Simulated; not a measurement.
# Zn17O16 (cell charge +2, with a compensating background) (cell with a defect): what the fields show

Input file:

```
crystal:
  lattice:
    - [4.6179891423, 4.6179891423, 4.6179891423]
    - [-4.6179891423, -4.6179891423, 4.6179891423]
    - [4.6179891423, -4.6179891423, -4.6179891423]
  atoms:
    - { symbol: Zn, position: [0.7762805309, 0.2762805309, 0.0] }
    - { symbol: Zn, position: [0.0015825571, 0.0, 0.0] }
    - { symbol: Zn, position: [0.75, 0.5, 0.75] }
    - { symbol: Zn, position: [0.0, 0.25, 0.75] }
    - { symbol: Zn, position: [0.2237194691, 0.0, 0.7237194691] }
    - { symbol: Zn, position: [0.2237194691, 0.7237194691, 0.0] }
    - { symbol: Zn, position: [0.5, 0.5015825571, 0.0] }
    - { symbol: Zn, position: [0.7762805309, 0.0, 0.2762805309] }
    - { symbol: Zn, position: [0.75, 0.75, 0.5] }
    - { symbol: Zn, position: [-0.0015825571, 0.4984174429, 0.4984174429] }
    - { symbol: Zn, position: [0.25, 0.25, 0.5] }
    - { symbol: Zn, position: [0.5, 0.0, 0.5015825571] }
    - { symbol: Zn, position: [0.5, 0.7237194691, 0.7237194691] }
    - { symbol: Zn, position: [0.0, 0.75, 0.25] }
    - { symbol: Zn, position: [0.25, 0.5, 0.25] }
    - { symbol: Zn, position: [0.5, 0.2762805309, 0.2762805309] }
    - { symbol: O, position: [0.7498922806, 0.2498922806, 0.742702624] }
    - { symbol: O, position: [-0.0071896566, 0.0, 0.7501077194] }
    - { symbol: O, position: [0.757297376, 0.5071896566, 0.5071896566] }
    - { symbol: O, position: [0.0071896566, 0.257297376, 0.5071896566] }
    - { symbol: O, position: [0.2501077194, 0.0, 0.4928103434] }
    - { symbol: O, position: [0.2534442626, 0.7534442626, 0.7534442626] }
    - { symbol: O, position: [0.5, 0.4928103434, 0.7501077194] }
    - { symbol: O, position: [0.7465557374, 0.0, 0.0] }
    - { symbol: O, position: [0.7498922806, 0.742702624, 0.2498922806] }
    - { symbol: O, position: [0.0071896566, 0.5071896566, 0.257297376] }
    - { symbol: O, position: [0.242702624, 0.2498922806, 0.2498922806] }
    - { symbol: O, position: [0.5, 0.0, 0.2465557374] }
    - { symbol: O, position: [0.5, 0.7501077194, 0.4928103434] }
    - { symbol: O, position: [-0.0071896566, 0.7501077194, 0.0] }
    - { symbol: O, position: [0.2501077194, 0.4928103434, 0.0] }
    - { symbol: O, position: [0.5, 0.2465557374, 0.0] }
    - { symbol: Zn, position: [0.5, 0.0, 0.0] }
  host:
    lattice:
      - [0.0, 2.3089945711, 2.3089945711]
      - [2.3089945711, 0.0, 2.3089945711]
      - [2.3089945711, 2.3089945711, 0.0]
    atoms:
      - { symbol: Zn, position: [0.0, 0.0, 0.0] }
      - { symbol: O, position: [0.75, 0.75, 0.75] }
total_charge: 2
basis:
  ecutwfc: 420
  xc_grid: 2
kpoints:
  mp_grid: { grid: [2, 2, 2], shift: [0.5, 0.5, 0.5] }
hamiltonian:
  xc: pbe
scf:
  occupations: { method: gaussian, width: 0.01 }
output:
  forces: true
  stress: false
  eigenvalues: true
  charged_corrections:
    defect_position: [0.5, 0.0, 0.0]
    epsilon: [[11.2379, 0.0, 0.0], [0.0, 11.2379, 0.0], [0.0, 0.0, 11.2379]]
  write_density: true
  write_potential: true
  elf: true
  volumetric_format: npy
relax:
  adjacent_minimum: "off"
  f_tol: 0.025
  max_steps: 45
```

Run with:

```sh
dft run input.yaml --threads 4 --pin off --max-ram 6144MiB --backend cpu --events-out ev --progress --plain --runs-dir out
```

The fields are those of the relaxed geometry.

Computed with DFT PBE, scalar-relativistic, plane waves, PAW.

Core electrons are frozen (PAW), and the valence fields are smoothed inside the atomic spheres.

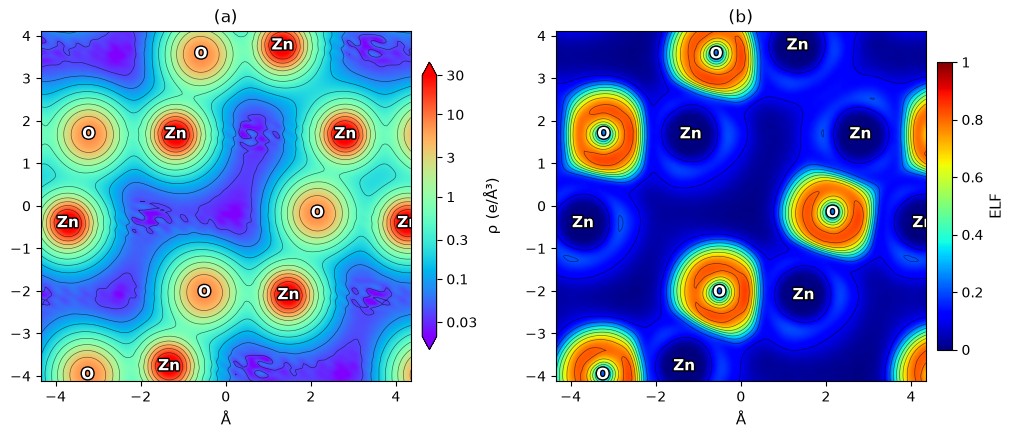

Figure 1. (a) valence electron density; (b) electron localisation function on the (11̄0) plane of the calculation cell.

What does the map show?

The section cuts through Zn and O sites. Zn–O (1.92 Å): ρ is about 0.7 e/Å³ halfway; the ELF peaks at about 0.85 in the valence shell of O, 0.6 Å from its nucleus, and is about 0.30 at the midpoint (no shared electron pair shows on this line). Zn–O (1.97 Å): ρ at the midpoint is about 0.6 e/Å³; the ELF peaks at about 0.80 in the valence shell of O, 0.6 Å from its nucleus, and is about 0.25 at the midpoint (no localised pair shows between them). Zn–O (2.05 Å): ρ at the midpoint is about 0.48 e/Å³; the ELF peaks at about 0.85 in the valence shell of O, 0.6 Å from its nucleus, and is about 0.20 at the midpoint; no shared electron pair shows on this line. Zn–O (2.15 Å): ρ at the midpoint is about 0.41 e/Å³; the ELF peaks at about 0.85 in the valence shell of O, 0.6 Å from its nucleus, and is about 0.20 at the midpoint: no localised pair shows between them. The density dies away to nearly zero in the voids.

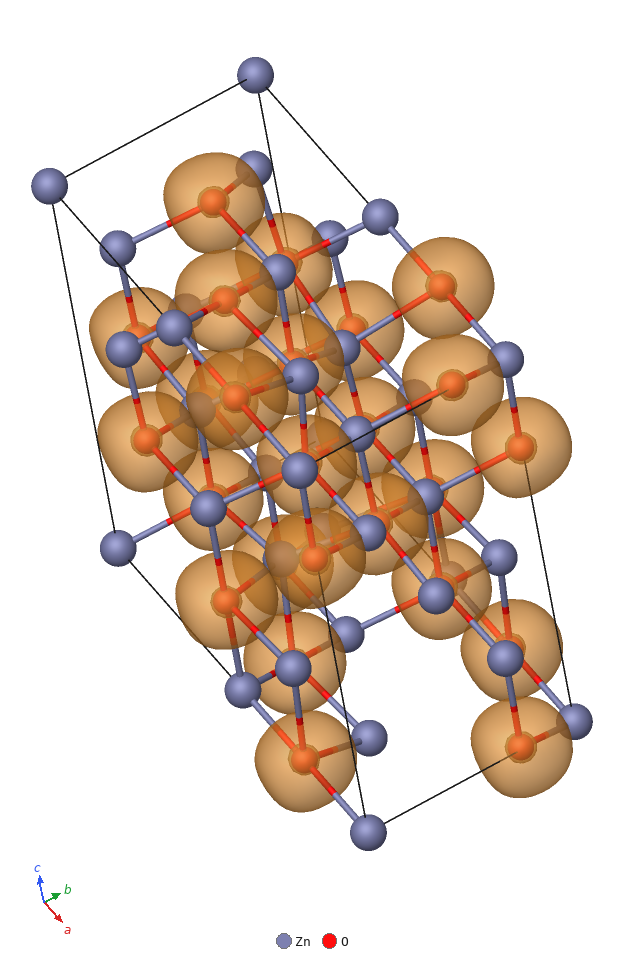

Figure 2. Isosurface of the ELF at 0.6 (orange), seen slightly off an axis. Only the valence region is drawn (cores and ρ < 0.01 e/Å³ removed). Sticks mark near contacts.

Describe the localisation domains.

The ELF exceeds this value in 16 regions wrapped around O (the valence shell of each), counted in one cell of 33 atoms. Regions shared between cells count once.

Metal or insulator at this level of theory?

It is gapped, with a Kohn–Sham gap of 2.2 eV at the computed k-points (the band edges may lie off the mesh, which would make the gap smaller).

The PBE relaxation behind this (33 atoms in its input) took 16 s on 4 threads of Intel Xeon Platinum 8488C (Sapphire Rapids), with a peak memory of 1.1 GiB. The machine was shared, so the time is rough. The program was a development build.
